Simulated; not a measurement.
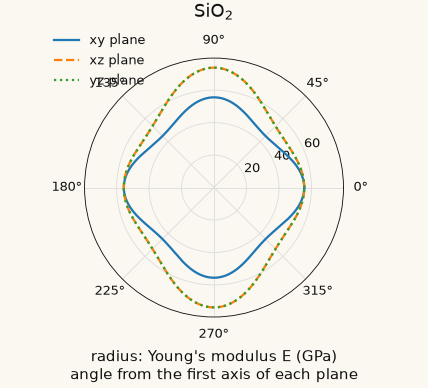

The picture above shows the Young's modulus as a function of direction in the xy, xz and yz planes for SiO₂, space group I-42d (No. 122).

Structure:
```yaml
crystal:
  lattice:
    - [-2.46327, 2.46327, 3.64208]
    - [2.46327, -2.46327, 3.64208]
    - [2.46327, 2.46327, -3.64208]
  atoms:
    - { symbol: Si, position: [0.00000, 0.00000, 0.00000] }
    - { symbol: Si, position: [0.75000, 0.25000, 0.50000] }
    - { symbol: O, position: [0.97420, 0.62500, 0.84920] }
    - { symbol: O, position: [0.37500, 0.22420, 0.34920] }
    - { symbol: O, position: [0.77580, 0.12500, 0.15080] }
    - { symbol: O, position: [0.87500, 0.02580, 0.65080] }
```

How it was computed, with an electronic-structure code: elastic stress-strain coefficients at zero temperature from small strains of the given cell, Voigt order xx yy zz yz xz xy, Cartesian axes of the cell vectors; plane waves with PAW datasets, Γ-centred k mesh. Level: LDA, no spin polarisation.

```
         setting    value
     wave cutoff   420 eV
          k mesh    8×8×8
     occupations    fixed
            ions  relaxed
strain amplitude    0.002
```

This calculation gives: bulk modulus 21.7 GPa, shear modulus 27.8 GPa, least Young's modulus over all directions 44.9 GPa and largest 73.8 GPa.

Now the level changes from LDA to PBEsol, and the cell is that level's own (15.18 against 14.73 Å³/atom). Predict the effect.

The bulk modulus rises from 21.7 to 23.3 GPa (+7.4 %), the shear modulus rises from 27.8 to 29.5 GPa (+6.1 %), the least Young's modulus over all directions rises from 44.9 to 47.3 GPa (+5.3 %) and the largest hardly changes (73.8 and 73.9 GPa).

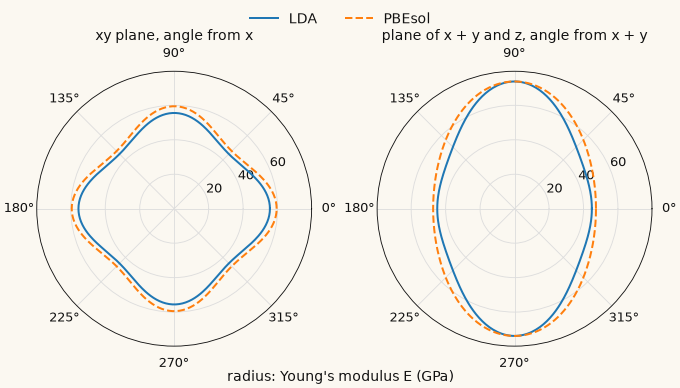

The two results together.

Wall time of the runs with 6 atoms in the input: LDA elastic-constant run, 8.6 min; PBEsol elastic-constant run, 8.7 min. They ran on 2 threads of Intel Xeon Platinum 8259CL (Skylake/Cascade Lake). Launch command: `dft run input.yaml --threads 2 --pin off --max-ram 6144MiB --backend cpu --events-out ev --progress --plain --runs-dir out`. This isn't a like-for-like benchmark. The hosts were shared, so the times are rough. The program was a development build.
